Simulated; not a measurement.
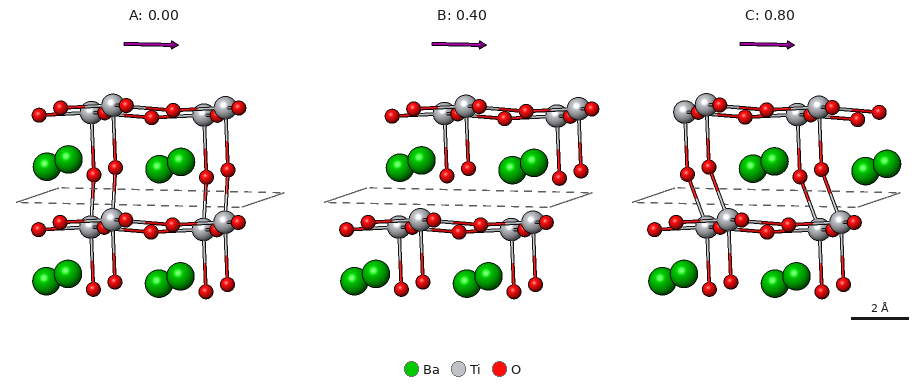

A crystal of BaTiO3 (R3m): the crystal above a cut along the (1 0 1) plane of the conventional cell (between a plane of O/Ti below and one of Ba/O above, 1.86 Å apart) is slid rigidly by fractions of an in-plane lattice vector 4.06 Å long (a generalised stacking fault). One cut stands in each cell, which starts 12.2 Å high; nothing is relaxed, and the dashed outline marks the cut, the arrow on top the direction of slip. A ball-and-stick model of the layers on both sides of the cut, seen from the side, nearly along the cut plane, with a slight tilt.

Method: DFT PBE, scalar-relativistic, plane waves, PAW. (plane-wave cutoff 420 eV; k-point mesh 6 × 6 × 2; occupations gaussian; smearing width 0.05 eV; no spin polarisation). Energies (free energies at the smearing named) are counted from the relaxed crystal.

> Order these geometries by energy, lowest first.

Lowest first: A (the slip 0.00, 0 mJ/m²), C (the slip 0.80, 1826 mJ/m²), B (the slip 0.40, 5695 mJ/m²). Over the whole scan: the curve starts and ends at zero, since a full lattice vector restores the crystal. Its highest computed point is 6531 mJ/m² at slip 0.50, which the unstable stacking-fault energy of this rigid path equals or slightly exceeds. No local minimum shows among the points, so there is no metastable fault on this line. The path isn't symmetric about half-way. Relaxation across the fault would lower the values.

Cost: 10 of the runs behind this (PBE single point; inputs of 15 atoms) needed 20 to 46 s of wall time each (median 32 s), on 2 threads of Arm Neoverse V1. Launch command: `dft run input.yaml --threads 2 --pin off --max-ram 5120MiB --backend cpu --events-out ev --progress --plain --runs-dir out`. The hosts were shared, so the times are rough. The program was a development build.
